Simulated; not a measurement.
Run report: Ga$_{2}$O$_{3}$, geometry relaxation (part 1 of 2)

System: Ga$_{2}$O$_{3}$ (C2/m, 10 atoms in the cell).
Method: DFT PBE, scalar-relativistic, plane waves, PAW, no spin polarisation.

The structure derives from an entry of the Crystallography Open Database.

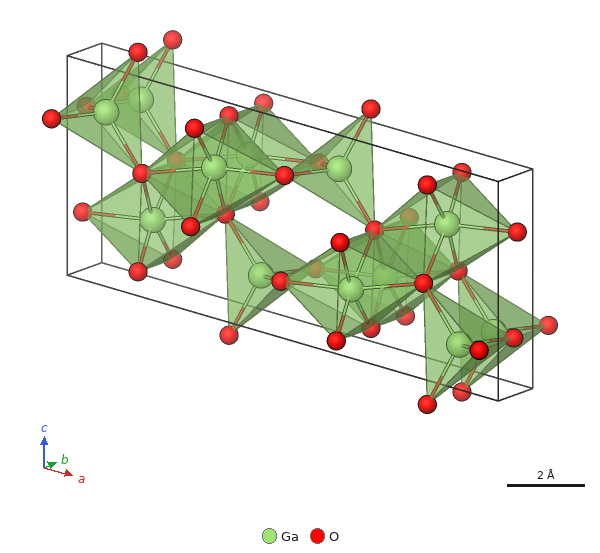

**Figure 1.** The starting structure (polyhedral view of the cell 2 times as large as that of the calculation, set on its symmetry axes, seen slightly off an axis; polyhedra are completed across the faces of the cell).

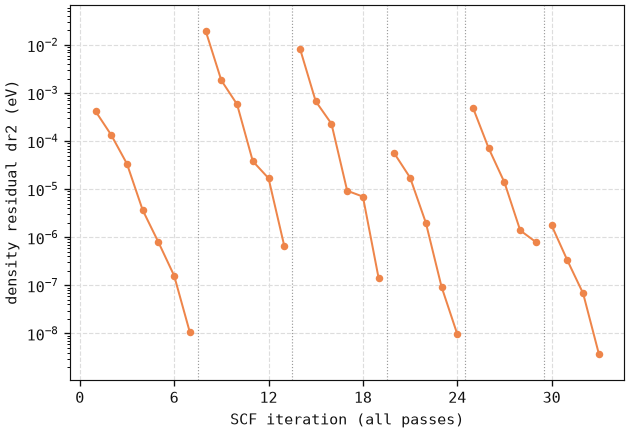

**Figure 2.** Convergence of the self-consistent field: density residual dr2 against the SCF iteration. The dotted lines part the SCF passes of the relaxation: geometry steps, rejected trials and re-solves on a re-selected basis. The 6 passes take 4 to 7 iterations each, 33 in all.

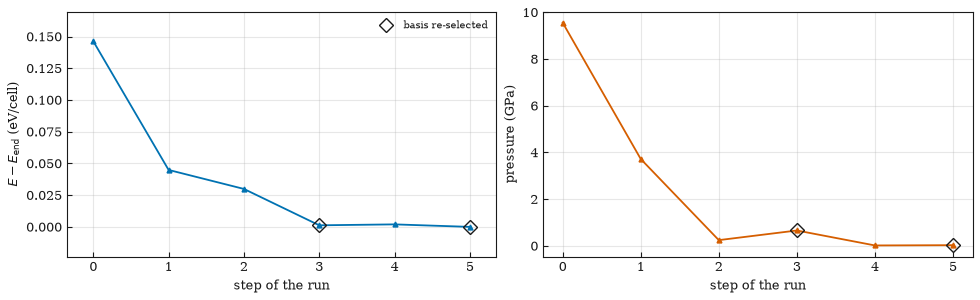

**Figure 3.** Progress of the relaxation, step by step (the first geometry is step 0 here and step 1 in the log).

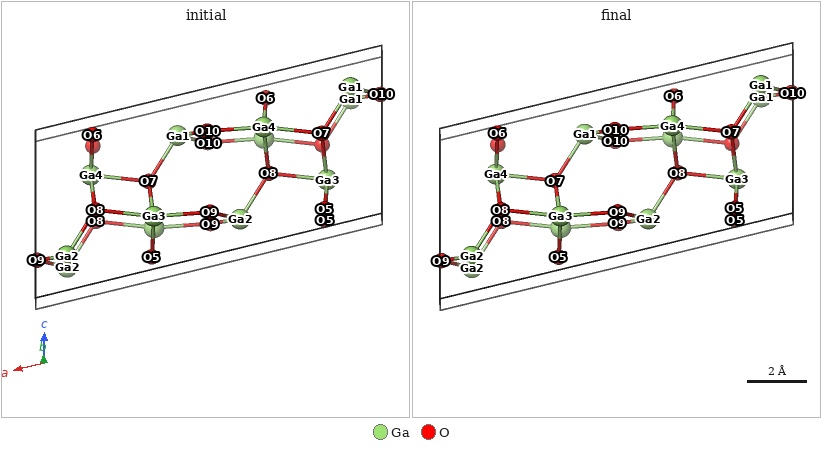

**Figure 4.** Before (left) and after (right) the relaxation, at one scale (ball-and-stick view of the cell 2 times as large as that of the calculation, set on its symmetry axes, seen at an oblique angle). The largest moves relative to the cell, 0.013 Å, are those of O5 and O6. Largest moves by element: O 0.013 Å, Ga 0.006 Å. Cell: a 12.214 → 12.444 Å (+1.9 %), b 3.037 → 3.084 Å (+1.5 %), c 5.798 → 5.881 Å (+1.4 %), β 103.8° → 103.7°. Volume +5.0 %. Among the contacts that change: Ga3–O7 2.074 → 2.110 Å, Ga3–O8 2.005 → 2.041 Å, Ga1–O7 1.863 → 1.894 Å, Ga3–O5 1.937 → 1.967 Å. The space group stays C2/m (No. 12). Over 3 geometry steps the energy falls by 0.144 eV per cell of the calculation. Largest force component: 0.2 eV/Å at the start, 0.013 eV/Å at the end. Pressure: 9.55 GPa at the start and 0.03 GPa at the end. The energy change given includes the shifts at the re-selections in mid-walk, which come without any move. A last SCF at the same geometry on a re-selected plane-wave basis shifts the energy by −2.0 meV per cell of the calculation. (Atoms are counted from 1 in the order of the input.)

The input that produced these results follows, with the program's output.

**Input file**
```yaml
crystal:
  lattice:
    - [6.107, -1.51855, 0.0]
    - [6.107, 1.51855, 0.0]
    - [-1.38599, 0.0, 5.63001]
  atoms:
    - { symbol: Ga, position: [0.0905, 0.0905, 0.7946] }
    - { symbol: Ga, position: [0.9095, 0.9095, 0.2054] }
    - { symbol: Ga, position: [0.65866, 0.65866, 0.31402] }
    - { symbol: Ga, position: [0.34134, 0.34134, 0.68598] }
    - { symbol: O, position: [0.1645, 0.1645, 0.1098] }
    - { symbol: O, position: [0.8355, 0.8355, 0.8902] }
    - { symbol: O, position: [0.1733, 0.1733, 0.5632] }
    - { symbol: O, position: [0.8267, 0.8267, 0.4368] }
    - { symbol: O, position: [0.4959, 0.4959, 0.2566] }
    - { symbol: O, position: [0.5041, 0.5041, 0.7434] }
basis:
  ecutwfc: 420
kpoints:
  mp_grid: { grid: [6, 6, 4] }
hamiltonian:
  xc: pbe
scf:
  occupations: { method: gaussian, width: 0.1 }
output:
  forces: true
  stress: true
  eigenvalues: true
relax:
  adjacent_minimum: "off"
  f_tol: 0.05
  max_steps: 80
  cell: { stress_tol: 0.5 }
```

Run as:
```bash
dft run input.yaml --threads 1 --pin off --max-ram 2560MiB --backend cpu --events-out ev --progress --plain --runs-dir out
```

**Output**
```
basis.fft_grid_basis auto: the FFT boxes are laid along the combinations [[1, -1, 0], [0, 1, 0], [0, 0, 1]] of the cell's own vectors, 3.037, 6.293 and 5.798 Å long. The dense box has 24×45×40 points. Along the cell's own vectors, as sized, it would have 45×45×40, 1.88 times as many. Of the 4 symmetry operations that the crystal satisfies within crystal.symmetry.tolerance (time reversal apart; of a slab, those that keep its plane) the dense box along the cell's own vectors carries 4, and the one as laid loses 2 of those. basis.fft_grid_basis: typed keeps the cell's own vectors: state it where this run's energies or levels are differenced outside the engine with another run's, or held beside a run that keeps those vectors.
Engine: dft, x86_64-unknown-linux-gnu
Pseudopotentials: kind: paw
Pseudopotential: Ga, paw, valence charge 13, recommended cutoff 420 eV (normal), Ga.paw
Pseudopotential: O, paw, valence charge 6, recommended cutoff 420 eV (normal), O.paw
Functional definition: PBE
  parameter kappa = 0.804
  parameter beta = 0.06672455060314922
  exchange = pbe_x(kappa = kappa, mu = beta*pi^2/3)
  correlation = pbe_c(beta = beta)
Crystal: 10 atoms, lattice volume = 104.423 Å³
Basis set: ecut = 420 eV, 2037 PW (Γ), FFT grids on a1−a2, a2, a3, exchange–correlation on 48×90×80 points (8 copies of the dense FFT grid, shifted against one another)
Bands: 54, of which v1, the nominal top of the filled ones, is band 44 counted from 1 (43 counted from 0)
Symmetry: 4 space group operations
Space group: C2/m (ITA 12), of the structure as read, at distance tolerance 4.7e-5 Å
k-points: 47 of 144
Non-local potential: Ga, projectors of the file, l = 0: 2, l = 1: 2, l = 2: 3, l = 3: 1
Non-local potential: O, projectors of the file, l = 0: 2, l = 1: 2, l = 2: 1
PAW form: soft (Blöchl's): semilocal exchange-correlation on the pseudo side does not see the compensation charge
PAW one-centre angular grid: Ga, 590 points (default); XC on 64 Gauss nodes
PAW one-centre angular grid: O, 110 points (default); XC on 64 Gauss nodes
Initial density: superposition of atomic densities (neutral atoms: chi_scale 0, normalization atom), corrected by the library's trained network
Initial wavefunctions: pseudopotential atomic-orbital guess
Functional: x = pbe(κ = 0.804, μ = 0.2195149727645171), c = pbe(β = 0.06672455060314922)
SCF iter   1: F=—  HF=-18539.970267 eV  |F-HF|=—  |Δ(HF+E_count)|=         —  Δρ=1.11e-3  dr2=4.19e-4  ethr=1.77e-3  ⟨swp⟩=5.9  Hψ=9265  notcnv=0  defer=24
preconditioner: auto → Resta (q_TF=auto, 2.652 Å⁻¹)  ε∞=4.7  [insulator: Δε(μ)=2.443 eV  Ē_g=17.836 eV  σ=0.100 eV  W_gap=1.00  n_scr=34 (ndim 8)  ℏωp=34.1 eV  f_vac=0.014  D(μ)=0.00/eV (n_scr^D=0)  ε∞_Penn≈4.7]
SCF iter   2: F=—  HF=-18539.971271 eV  |F-HF|=—  |Δ(HF+E_count)|=   1.00e-3  Δρ=5.90e-4  dr2=1.34e-4  ethr=4.76e-7  ⟨swp⟩=2.7  Hψ=5331  notcnv=0  defer=35
SCF iter   3: F=—  HF=-18539.971716 eV  |F-HF|=—  |Δ(HF+E_count)|=   4.45e-4  Δρ=2.14e-4  dr2=3.37e-5  ethr=1.52e-7  ⟨swp⟩=2.0  Hψ=4413  notcnv=0  defer=35
SCF iter   4: F=—  HF=-18539.971812 eV  |F-HF|=—  |Δ(HF+E_count)|=   9.62e-5  Δρ=6.25e-5  dr2=3.67e-6  ethr=3.83e-8  ⟨swp⟩=2.0  Hψ=4126  notcnv=0  defer=35
SCF iter   5: F=—  HF=-18539.971815 eV  |F-HF|=—  |Δ(HF+E_count)|=   2.77e-6  Δρ=2.80e-5  dr2=7.90e-7  ethr=4.17e-9  ⟨swp⟩=2.7  Hψ=4390  notcnv=0  defer=35
SCF iter   6: F=—  HF=-18539.971816 eV  |F-HF|=—  |Δ(HF+E_count)|=   4.21e-7  Δρ=1.41e-5  dr2=1.59e-7  ethr=8.98e-10  ⟨swp⟩=2.0  Hψ=4396  notcnv=0  defer=35
SCF iter   7: F=-18539.971816 eV  HF=-18539.971816 eV  |F-HF|=6.01e-9  |Δ(HF+E_count)|=   3.65e-8  Δρ=3.91e-6  dr2=1.05e-8  ethr=1.14e-10  ⟨swp⟩=9.2  Hψ=10496  notcnv=0
SCF 1 converged in 7 iterations: F = -18539.971816 eV  dr2 = 1.05e-8
  greatest PAW one-centre occupation: 0.998 electrons in one spin orbital (limit 2), on the Ga atom at site 3 (counted from 0), in its partial waves of l = 2
relax step   1: F+E_penalty+E_count = -18539.97181566 eV  Δ(F+E_penalty+E_count) = +0.000e0 eV  max|allowed force component| = 2.046e-1 eV/Å  Δτ_max = 0.0000 Å  P = +9.554 GPa  Ω = 104.423 Å³  (7 SCF iters, dr2 threshold 1.00e-7 eV, accepted)
Crystal: 10 atoms, lattice volume = 107.401 Å³
Basis set: ecut = 420 eV, 2085 PW (Γ), FFT grids on a1−a2, a2, a3, exchange–correlation on 48×90×80 points (8 copies of the dense FFT grid, shifted against one another)
Initial density: handed on by an earlier stage of this run
Initial wavefunctions: those handed on with the density
iter 1 solved again at ethr=2.33e-5 eV; its pass at ethr=3.10e-3 eV (dr2=2.05e-2 eV) is discarded
SCF iter   1: F=—  HF=-18540.078330 eV  |F-HF|=—  |Δ(HF+E_count)|=         —  Δρ=5.01e-3  dr2=1.98e-2  ethr=2.33e-5  ⟨swp⟩=1.7  Hψ=10828  notcnv=0
preconditioner: auto → Resta (q_TF=auto, 2.639 Å⁻¹)  ε∞=4.7  [insulator: Δε(μ)=2.185 eV  Ē_g=17.570 eV  σ=0.100 eV  W_gap=1.00  n_scr=34 (ndim 8)  ℏωp=33.6 eV  f_vac=0.021  D(μ)=0.00/eV (n_scr^D=0)  ε∞_Penn≈4.7]
SCF iter   2: F=—  HF=-18540.073016 eV  |F-HF|=—  |Δ(HF+E_count)|=   5.31e-3  Δρ=1.58e-3  dr2=1.83e-3  ethr=2.25e-5  ⟨swp⟩=2.5  Hψ=4539  notcnv=0
SCF iter   3: F=—  HF=-18540.072997 eV  |F-HF|=—  |Δ(HF+E_count)|=   1.87e-5  Δρ=7.81e-4  dr2=5.82e-4  ethr=2.08e-6  ⟨swp⟩=1.0  Hψ=2538  notcnv=0
SCF iter   4: F=—  HF=-18540.073202 eV  |F-HF|=—  |Δ(HF+E_count)|=   2.05e-4  Δρ=2.18e-4  dr2=3.82e-5  ethr=6.61e-7  ⟨swp⟩=2.1  Hψ=4176  notcnv=0
SCF iter   5: F=—  HF=-18540.073216 eV  |F-HF|=—  |Δ(HF+E_count)|=   1.39e-5  Δρ=1.43e-4  dr2=1.69e-5  ethr=4.34e-8  ⟨swp⟩=2.0  Hψ=4591  notcnv=0
SCF iter   6: F=-18540.073215 eV  HF=-18540.073215 eV  |F-HF|=1.50e-7  |Δ(HF+E_count)|=   5.87e-7  Δρ=2.60e-5  dr2=6.63e-7  ethr=1.14e-9  ⟨swp⟩=4.5  Hψ=11315  notcnv=0
SCF 2 converged in 6 iterations: F = -18540.073215 eV  dr2 = 6.63e-7
relax step   2: F+E_penalty+E_count = -18540.07321532 eV  Δ(F+E_penalty+E_count) = -1.014e-1 eV  max|allowed force component| = 1.306e-1 eV/Å  Δτ_max = 0.0152 Å  P = +3.720 GPa  Ω = 107.401 Å³  energy of the carried Pulay correction = -1.421e-2 eV  (6 SCF iters, dr2 threshold 1.00e-6 eV, accepted)
Crystal: 10 atoms, lattice volume = 109.260 Å³
Basis set: ecut = 420 eV, 2133 PW (Γ), FFT grids on a1−a2, a2, a3, exchange–correlation on 48×90×80 points (8 copies of the dense FFT grid, shifted against one another)
iter 1 solved again at ethr=9.72e-6 eV; its pass at ethr=3.10e-3 eV (dr2=8.55e-3 eV) is discarded
SCF iter   1: F=—  HF=-18540.090316 eV  |F-HF|=—  |Δ(HF+E_count)|=         —  Δρ=3.22e-3  dr2=8.37e-3  ethr=9.72e-6  ⟨swp⟩=1.6  Hψ=11412  notcnv=0
preconditioner: auto → Resta (q_TF=auto, 2.632 Å⁻¹)  ε∞=4.7  [insulator: Δε(μ)=2.034 eV  Ē_g=17.438 eV  σ=0.100 eV  W_gap=1.00  n_scr=34 (ndim 8)  ℏωp=33.3 eV  f_vac=0.022  D(μ)=0.00/eV (n_scr^D=0)  ε∞_Penn≈4.7]
SCF iter   2: F=—  HF=-18540.088016 eV  |F-HF|=—  |Δ(HF+E_count)|=   2.30e-3  Δρ=9.21e-4  dr2=6.73e-4  ethr=9.51e-6  ⟨swp⟩=2.6  Hψ=4576  notcnv=0
SCF iter   3: F=—  HF=-18540.088151 eV  |F-HF|=—  |Δ(HF+E_count)|=   1.35e-4  Δρ=4.75e-4  dr2=2.30e-4  ethr=7.65e-7  ⟨swp⟩=1.0  Hψ=2538  notcnv=0
SCF iter   4: F=—  HF=-18540.088188 eV  |F-HF|=—  |Δ(HF+E_count)|=   3.72e-5  Δρ=1.05e-4  dr2=9.28e-6  ethr=2.61e-7  ⟨swp⟩=2.0  Hψ=4248  notcnv=0
SCF iter   5: F=—  HF=-18540.088196 eV  |F-HF|=—  |Δ(HF+E_count)|=   8.04e-6  Δρ=9.14e-5  dr2=7.01e-6  ethr=1.14e-9  ⟨swp⟩=7.6  Hψ=12953  notcnv=0
SCF iter   6: F=-18540.088195 eV  HF=-18540.088195 eV  |F-HF|=1.41e-7  |Δ(HF+E_count)|=   1.57e-6  Δρ=1.31e-5  dr2=1.41e-7  ethr=1.14e-9  ⟨swp⟩=3.0  Hψ=11140  notcnv=0
SCF 3 converged in 6 iterations: F = -18540.088195 eV  dr2 = 1.41e-7
relax step   3: F+E_penalty+E_count = -18540.08819470 eV  Δ(F+E_penalty+E_count) = -1.498e-2 eV  max|allowed force component| = 2.259e-2 eV/Å  Δτ_max = 0.0055 Å  P = +0.246 GPa  Ω = 109.260 Å³  energy of the carried Pulay correction = -2.288e-2 eV  (6 SCF iters, dr2 threshold 1.00e-6 eV, accepted)
Initial wavefunctions: pseudopotential atomic-orbital guess (no wavefunctions were taken with the density)
iter 1 solved again at ethr=1.53e-7 eV; its pass at ethr=3.10e-3 eV (dr2=1.34e-4 eV) is discarded
SCF iter   1: F=—  HF=-18540.109781 eV  |F-HF|=—  |Δ(HF+E_count)|=         —  Δρ=9.07e-4  dr2=5.54e-5  ethr=1.53e-7  ⟨swp⟩=3.0  Hψ=14867  notcnv=0
preconditioner: auto → Resta (q_TF=auto, 2.632 Å⁻¹)  ε∞=4.6  [insulator: Δε(μ)=2.050 eV  Ē_g=17.462 eV  σ=0.100 eV  W_gap=1.00  n_scr=34 (ndim 8)  ℏωp=33.3 eV  f_vac=0.019  D(μ)=0.00/eV (n_scr^D=0)  ε∞_Penn≈4.6]
SCF iter   2: F=—  HF=-18540.115088 eV  |F-HF|=—  |Δ(HF+E_count)|=   5.31e-3  Δρ=4.55e-4  dr2=1.74e-5  ethr=6.30e-8  ⟨swp⟩=2.5  Hψ=4500  notcnv=0
SCF iter   3: F=—  HF=-18540.116615 eV  |F-HF|=—  |Δ(HF+E_count)|=   1.53e-3  Δρ=1.73e-4  dr2=2.01e-6  ethr=1.97e-8  ⟨swp⟩=2.8  Hψ=4541  notcnv=0
SCF iter   4: F=—  HF=-18540.116856 eV  |F-HF|=—  |Δ(HF+E_count)|=   2.41e-4  Δρ=1.42e-5  dr2=9.32e-8  ethr=2.28e-9  ⟨swp⟩=2.0  Hψ=4606  notcnv=0
SCF iter   5: F=-18540.116856 eV  HF=-18540.116856 eV  |F-HF|=2.17e-7  |Δ(HF+E_count)|=   8.18e-8  Δρ=5.50e-6  dr2=9.66e-9  ethr=1.14e-11  ⟨swp⟩=4.2  Hψ=11630  notcnv=0
SCF 4 converged in 5 iterations: F = -18540.116856 eV  dr2 = 9.66e-9
relax step   4: F+E_penalty+E_count = -18540.11685627 eV  Δ(F+E_penalty+E_count) = -2.866e-2 eV  max|allowed force component| = 2.338e-2 eV/Å  Δτ_max = 0.0000 Å  P = +0.659 GPa  Ω = 109.260 Å³  stress off target by 7.65e-1 GPa  SCF on the basis re-selected at this cell (its energy is not comparable with the rows above)  (5 SCF iters)
basis re-selected at this cell: Δ(F+E_penalty+E_count) = -2.866e-2 eV, ΔP = +0.413 GPa vs the last step (what re-selecting the basis moved, of the pressure what is left beyond the Pulay correction that the steps carried, after the strain that the cell walked since its last selection, with what the two solves' SCF thresholds leave and, on support functions, any second-order correction that the steps lacked; it is no measure of the basis error at this ecutwfc). This SCF's stress stands 7.65e-1 GPa from its target on what of the cell is left free (relax.cell.stress_tol is 5.00e-1 GPa) and its largest allowed force component is 2.34e-2 eV/Å (relax.f_tol is 5.00e-2 eV/Å): not within both, so this SCF does not close the relaxation
Crystal: 10 atoms, lattice volume = 109.630 Å³
Basis set: ecut = 420 eV, 2141 PW (Γ), FFT grids on a1−a2, a2, a3, exchange–correlation on 48×90×80 points (8 copies of the dense FFT grid, shifted against one another)
iter 1 solved again at ethr=5.59e-7 eV; its pass at ethr=3.10e-3 eV (dr2=4.92e-4 eV) is discarded
```
